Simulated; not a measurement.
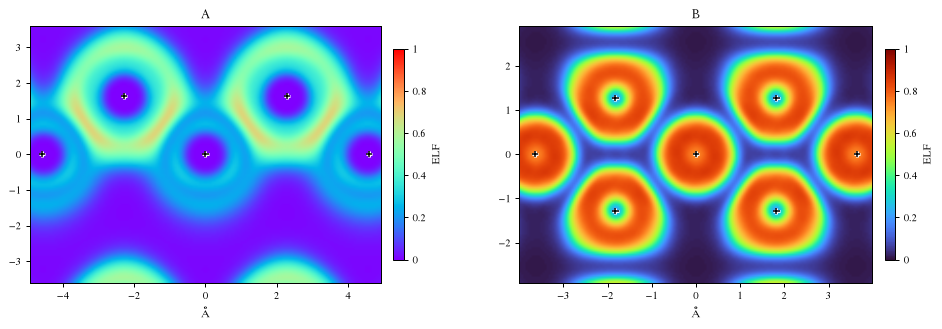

The ELF of 2 systems, each on a plane through atoms (crosses mark nuclei in the plane).

The calculation used an electronic-structure code, DFT r2SCAN, scalar-relativistic, plane waves, PAW.

System 1: HfO2, the (100) plane of the conventional cell. Space group Immm; changed on purpose from its base cell (strain +0.0150 x Voigt [0, 0, 0, 0, 0, 1], atoms carried along); computed pressure about −8 GPa in this cell.

System 2: InSb, the (100) plane of the conventional cell. Space group I-4m2; changed on purpose from its base cell (strain +0.0050 x Voigt [0, 0, 1, 0, 0, 0], atoms carried along).

```
In Sb
1.0
     3.23910    3.23910    0.00000
    -3.23910    3.23910    0.00000
     0.00000    0.00000    6.51059
In Sb
2 2
Cartesian
  0.0000 0.0000 0.0000
  0.0000 3.2391 3.2553
  -1.6196 1.6196 1.6276
  1.6196 1.6196 4.8829
```

### Match each panel to its system.

Panel A is system 2, InSb: the plane holds In and Sb. In–Sb (2.81 Å): the ELF peaks at about 0.70 between the atoms. Panel B is system 1, HfO2: the plane holds Hf and O. Hf–O (2.23 Å): the ELF peaks at about 0.85 in the valence shell of O, 0.6 Å from its nucleus, and drops to about 0.15 between the two atoms; no localised pair shows between them.

Of two timed runs behind this (r2SCAN single point; inputs of 2 to 3 atoms), the shorter took 13 s of wall time and the longer 39 s, on one thread of Arm Neoverse V1. Launch command: `dft run input.yaml --threads 1 --pin off --max-ram 2560MiB --backend cpu --events-out ev --progress --plain --runs-dir out`. The hosts were shared, and the program was a development build.
